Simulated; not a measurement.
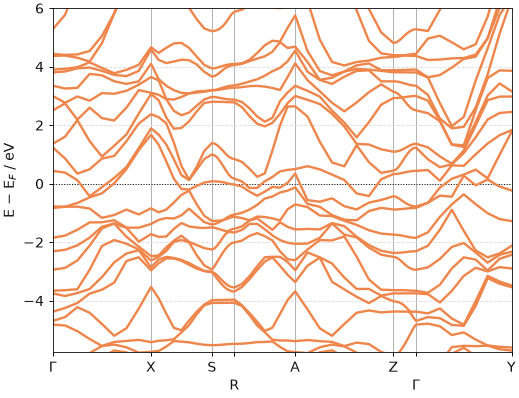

What does this figure show?

Band structure of Nb3Au, space group Cmmm (No. 65), 4 atoms in the primitive cell (a = 2.81 Å, b = 2.81 Å, c = 9.35 Å, α = 90.00°, β = 90.00°, γ = 103.50°). Level of theory: r2SCAN, all-electron LAPW, no spin polarisation, no spin-orbit coupling, 10×10×3 k mesh, Fermi-Dirac smearing of 0.05 eV. Energies are counted from the Fermi level. The path runs straight from each named point to the next.

A metal: bands cross the Fermi level along this path. At Z the nearest levels lie 0.43 eV below and 0.33 eV above the Fermi level.

Spin-orbit coupling is left out, which matters for Au. The cell comes from a database of computed structures, and whether it is the stable form of this composition wasn't checked. Bands are joined in order of energy, so crossings between the computed points show as kinks or gaps. In reduced coordinates of the cell that was run, X is (0.405, 0.405, 0), S is (0, 0.5, 0), R is (0, 0.5, 0.5), A is (0.405, 0.405, 0.5), Z is (0, 0, 0.5) and Y is (−0.5, 0.5, 0).

The r2SCAN band structure behind this (4 atoms in its input) took 40 s of wall time on 2 threads of Intel Xeon 6975P-C (Granite Rapids), with a peak memory of 0.95 GiB. The command was `dft run input.yaml --threads 2 --pin off --max-ram 8192MiB --backend cpu --events-out ev --progress --plain --runs-dir out`. The host was shared, and the program was a development build.
